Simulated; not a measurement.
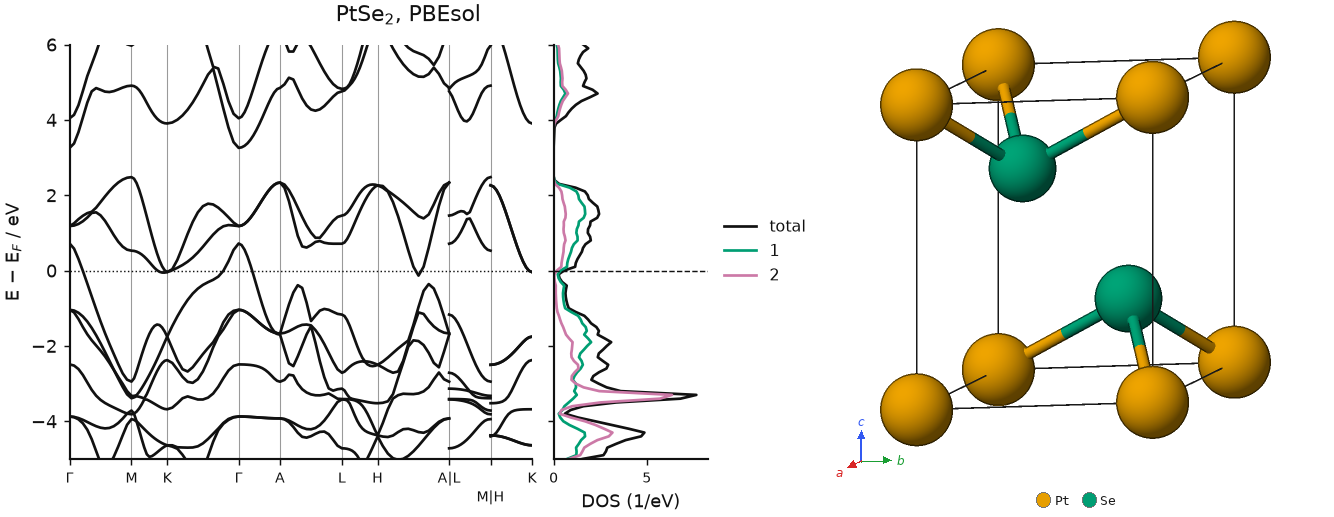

Band structure and density of states, beside the structure. Energies are counted from the Fermi level. The partial curves are projected on Löwdin-orthogonalised atomic shells.

Calculation on PtSe2, space group P-3m1 (No. 164), 3 atoms in the cell.

DFT PBEsol, scalar-relativistic, plane waves, PAW, no spin polarisation, 12×12×8 k mesh, 420 eV cutoff, Gaussian smearing of 0.1 eV.

**Assign each number in the legend. The candidates: Pt, Se.**

1 is Se; 2 is Pt.

**Metal, semiconductor or insulator?**

A metal: bands cross the Fermi level along this path.

Spin-orbit coupling is left out, which matters for Pt.

Run time: the PBEsol single point behind this (3 atoms in its input) took 1.9 min on one thread of Intel Xeon Platinum 8259CL (Skylake/Cascade Lake), with a peak memory of 0.71 GiB. The host was shared, and the program was a development build.
